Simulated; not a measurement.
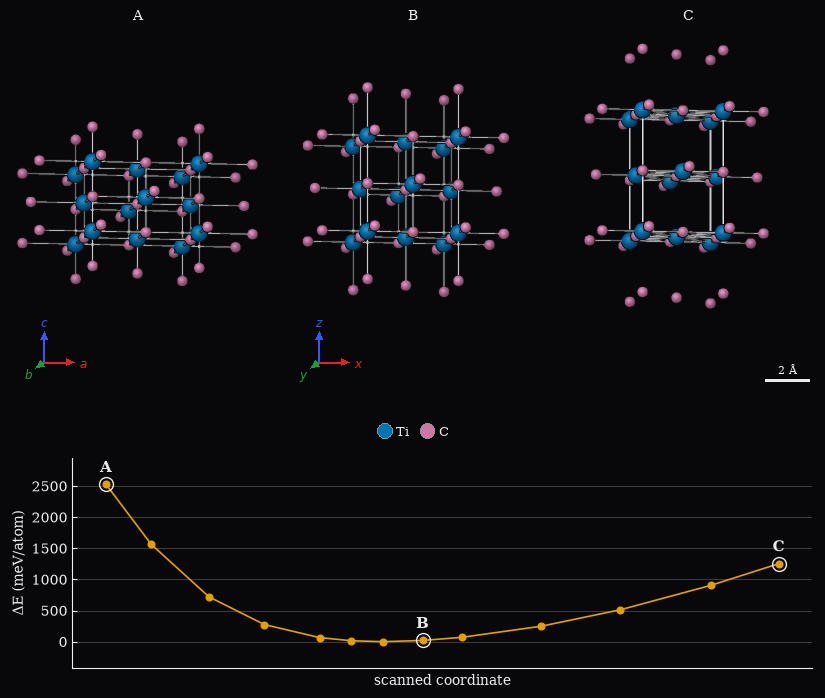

Frames of a one-coordinate scan of a crystal of TiC (Fm-3m). x, y and z are the Cartesian axes of the input. A ball-and-stick model of the conventional cell (4 times the calculation's cell), seen along the b axis, with a slight tilt. Lengths and directions refer to the drawn axes.

Method: DFT r2SCAN, scalar-relativistic, plane waves, PAW. Set-up: plane-wave cutoff 500 eV; k-point mesh 20 × 20 × 20; occupations gaussian; smearing width 0.15 eV; no spin polarisation. Energies (free energies at the smearing named) are counted from the cell as listed in its source, which wasn't relaxed.

**What is being scanned?**

The ratio of the cell's length along z to its lengths across, counted as 1 for the reference, is changed at fixed volume (a tetragonal or Bain path), with the atoms kept at their fractional coordinates. In the frames the relative ratio is 0.65 (A), 1.05 (B), 1.50 (C). The lowest computed point lies at the relative ratio 1.00 (0 meV/atom). The end points stand at 2525 meV/atom (0.65) and 1252 meV/atom (1.50). The distortion takes the space group from Fm-3m to I4/mmm. At the relative ratio 1.50 the cell of the drawing goes a 4.328 → 3.781 Å, b 4.328 → 3.781 Å, c 4.328 → 5.671 Å.

Run times: 13 of the runs behind this (r2SCAN single point; inputs of 2 atoms) took 11 to 34 s of wall time each (median 27 s), on one thread of Intel Xeon Platinum 8259CL (Skylake/Cascade Lake). Launch command: `dft run input.yaml --threads 1 --pin off --max-ram 2560MiB --backend cpu --events-out ev --progress --plain --runs-dir out`. The hosts were shared, and the program was a development build.
